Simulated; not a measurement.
A series of calculations on NbAs₂ and related structures

Part 1: Relaxation

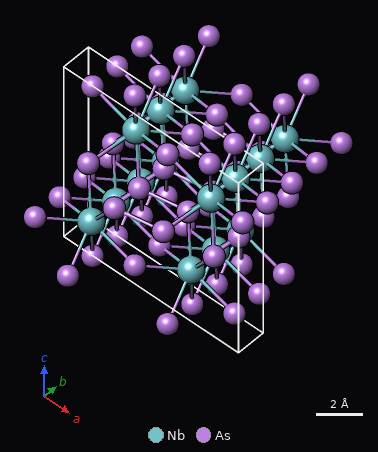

This is the input geometry for a relaxation of crystalline NbAs₂ (set up in C2/m). A ball-and-stick model of the conventional cell (2 times the calculation's cell), repeated 1 × 3 × 1 with one cell outlined, seen slightly off an axis. Lengths and directions refer to the drawn axes.

Theory: DFT PBE, scalar-relativistic, plane waves, PAW.

Input file:
```yaml
crystal:
  lattice:
    - [4.684, -1.698, 0.0]
    - [4.684, 1.698, 0.0]
    - [-3.83093, 0.0, 6.79326]
  atoms:
    - { symbol: Nb, position: [0.1574, 0.1574, 0.1965] }
    - { symbol: Nb, position: [0.8426, 0.8426, 0.8035] }
    - { symbol: As, position: [0.4059, 0.4059, 0.1084] }
    - { symbol: As, position: [0.5941, 0.5941, 0.8916] }
    - { symbol: As, position: [0.86, 0.86, 0.472] }
    - { symbol: As, position: [0.14, 0.14, 0.528] }
basis:
  ecutwfc: 420
kpoints:
  mp_grid: { grid: [12, 12, 6] }
hamiltonian:
  xc: pbe
scf:
  occupations: { method: gaussian, width: 0.1 }
output:
  forces: true
  stress: true
  eigenvalues: true
  write_density: true
  write_potential: true
  elf: true
  volumetric_format: npy
relax:
  adjacent_minimum: "off"
  f_tol: 0.005
  max_steps: 80
  cell: { stress_tol: 0.05 }
```

Launched with:
```bash
dft run input.yaml --threads 2 --pin off --max-ram 5120MiB --backend cpu --events-out ev --progress --plain --runs-dir out
```

Question: What does the optimiser find from here?

Answer: Over 3 accepted moves (5 points after the start) the energy falls by 3.5 meV per atom. Largest force component: 0.13 eV/Å at the start, 0.0024 eV/Å at the end. Pressure: 2.69 GPa at the start and 0.00 GPa at the end. The line search rejected the trial step at point 1 of the run, counted from 0. The SCF was repeated once at an unchanged geometry on a basis and grid sized afresh for the cell, which shifted the energy by 0.1 meV per atom at most. The largest moves relative to the cell, 0.012 Å, are those of As5 and As6. As5 goes along [−3 0 −1]. By element the largest moves are As 0.012 Å, Nb 0.005 Å. The volume changes by +2.1 %, with a 9.368 → 9.435 Å (+0.7 %), b 3.396 → 3.411 Å (+0.4 %), c 7.799 → 7.868 Å (+0.9 %). Near-neighbour distances that change, for instance: As5–As6 2.438 → 2.479 Å, Nb1–As3 2.732 → 2.755 Å, Nb1–As6 2.669 → 2.692 Å, Nb1–As3 (another image) 2.705 → 2.721 Å. The space group stays C2/m (No. 12).

After the run, drawn alike:

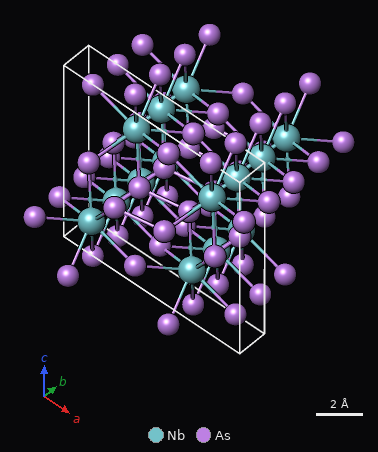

Part 2: Relaxation

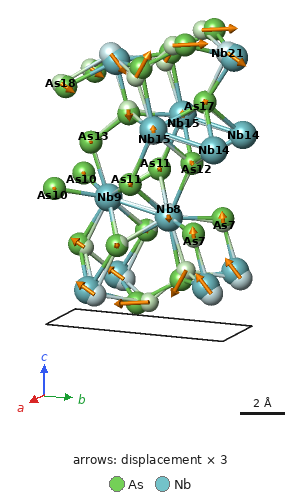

This is a relaxation of a slab of composition Nb4As7 (cut from the C2/m phase). The starting structure is drawn faded, the final one solid; orange arrows show the displacements, 3 times their true length.

The picture is a ball-and-stick view of the cell of the calculation, outlined in the plane, without the vacuum (origin shifted), seen slightly off an axis.

Case: (1 0 -1) slab, atoms relaxed. The slab is the (1 0 -1) face of NbAs2.

Level of theory: DFT PBE, scalar-relativistic, plane waves, PAW. Settings: plane-wave cutoff 420 eV; k-point mesh 10 × 4 × 1; occupations gaussian; smearing width 0.1 eV; no spin polarisation; dipole correction; atoms relaxed in a fixed cell; force threshold 0.02 eV/Å; at most 60 steps.

### What did the optimiser do to the structure, and how much energy did it gain?

After 7 geometry steps the energy has fallen by 1.023 eV per cell of the calculation. Largest force component: 1.3 eV/Å at the start, 0.016 eV/Å at the end. The largest moves relative to the layer's centre, 0.60 Å, are those of As atoms. By element the largest moves are As 0.60 Å, Nb 0.40 Å. The cell stays as it was. Near-neighbour distances that change, for instance: As–As 2.865 → 3.419 Å, As–Nb 2.692 → 2.930 Å, As–Nb 2.692 → 2.511 Å, As–Nb 2.755 → 2.904 Å. Among the angles between lasting bonds that change: Nb–As–Nb 115.5° → 94.7°, As–Nb–As 142.2° → 162.0°, As–Nb–As 64.5° → 83.6°.

Part 3: A change

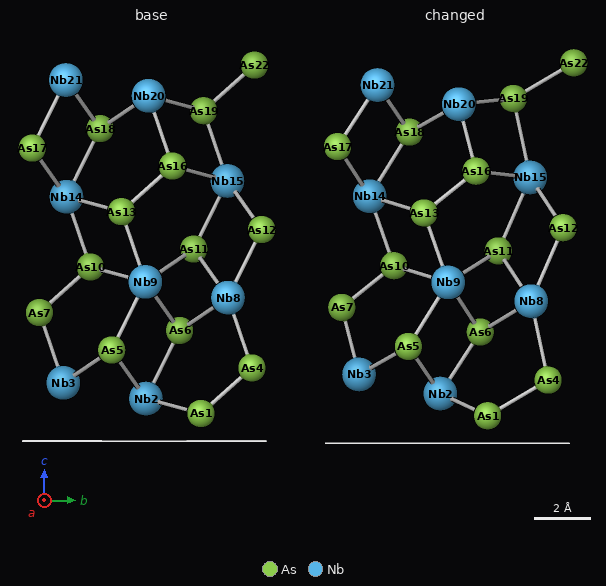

Left: a (1 0 −1) slab of NbAs$_{2}$ as cut from the relaxed bulk. Right: the same structure after one change, at the same scale. The picture is a ball-and-stick view of the 2 × 1 repeat of the cell, outlined in the plane, without the vacuum, seen along the a axis.

The calculation used DFT PBE, scalar-relativistic, plane waves, PAW. (plane-wave cutoff 420 eV; occupations gaussian; smearing width 0.1 eV; no spin polarisation) The k-mesh is chosen for each cell (10×4×10, 10×4×1).

The atoms of the slab are relaxed at the bulk's in-plane cell.

### How do the computed properties respond?

The slab isn't stoichiometric; relaxing it gains 0.276 J/m². The top spacing, between the As and Nb planes, goes from 0.54 to 0.81 Å (+48.9 %), the bottom one (As to Nb) from 0.54 to 0.81 Å (+48.9 %). The work function of the top face goes from 4.27 to 4.53 eV. The cell doesn't change. The largest moves relative to the layer's centre, 0.60 Å, are those of As1 and As22. As1 goes at 82° to the normal (−c side). Largest moves by element: As 0.60 Å, Nb 0.40 Å. Among the bonded contacts that change: As–Nb 2.692 → 2.511 to 2.930 Å, As–Nb 2.750 → 2.660 to 2.904 Å, As–Nb 2.680 → 2.550 to 2.675 Å, As–As 2.479 → 2.420 to 2.545 Å.

Wall time of the runs, where recorded: PBE single point (2 runs, 6 to 22 atoms), 34 s to 6 min each; PBE relaxation (22 atoms), 34 min. They ran on 2 threads of Intel Xeon at 2.5 GHz (Skylake/Cascade Lake). This isn't a like-for-like benchmark. The hosts were shared, and the program was a development build.
